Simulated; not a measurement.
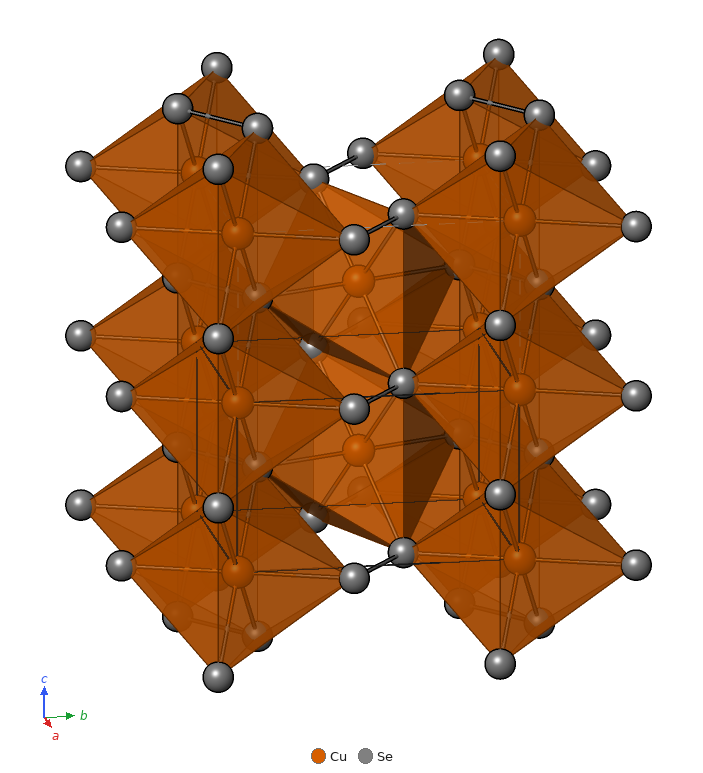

Shown here is a polyhedral view of the crystal, taken slightly off an axis. Shown are 1×1×2 repeats of the conventional unit cell, one of them outlined in solid lines. Some neighbours outside the box are added.

The composition is CuSe2.

Q: What is the coordination of Se?

A: Each Se has three Cu and one Se in a distorted tetrahedral arrangement.

Q: Describe the coordination of Cu.

A: Six Se in an octahedral arrangement.

Q: Is the bonded network molecular, chain-like, layered or three-dimensional?

A: The bonds build a three-dimensional framework.

Q: Identify the polyhedra and their connectivity.

A: The polyhedra are CuSe6 octahedra; they share corners and edges.

Starting structure: a structure listed in the Materials Project. This is the structure after a relaxation with the program, DFT PBE, scalar-relativistic, plane waves, PAW.

The PBE cell relaxation behind this (6 atoms in its input) took 5.1 min of wall time on one thread of Intel Xeon Platinum 8375C (Ice Lake), with a peak memory of 0.91 GiB. The host was shared, so the time is rough. The program was a development build.
